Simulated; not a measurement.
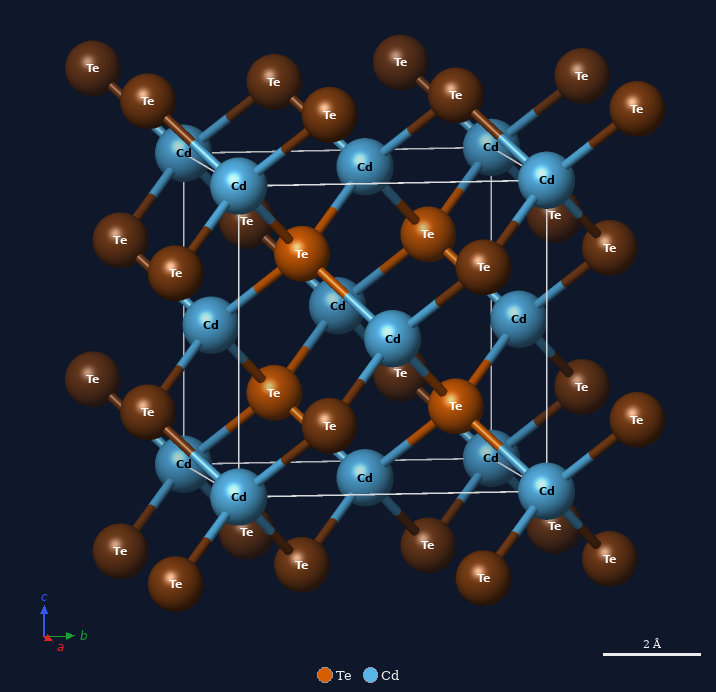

Shown here is a ball-and-stick view of the crystal, taken slightly off an axis. The parallelepiped is the drawn cell (a repeat of the simulation cell). Bonded atoms from the next cells complete the picture, in fainter colours.

CdTe, a = 6.49 Å, b = 6.49 Å, c = 6.49 Å, α = 90.00°, β = 90.00°, γ = 90.00°.

Level of theory and settings: DFT PBEsol, scalar-relativistic, plane waves, PAW, 420 eV cutoff, k-points about 0.21 Å⁻¹ apart, Gaussian smearing of 0.05 eV, no spin polarisation.

### Metal or not?

A semiconductor at this level, with a gap of 0.64 eV on the k-mesh (the true edges may lie between mesh points, so the gap can be somewhat smaller).

### What is the pressure at this volume?

The computed pressure is 0.0 GPa, close to zero.

Provenance: a structure as deposited in the Crystallography Open Database. The cell was then strained or its atoms displaced on purpose. It was the input of a calculation with the program.

The PBEsol single point behind this (2 atoms in its input) took 5.8 s of wall time on one thread of AMD EPYC 9R45 (Zen 5), with a peak memory of 0.56 GiB. The host was shared, and the program was a development build.
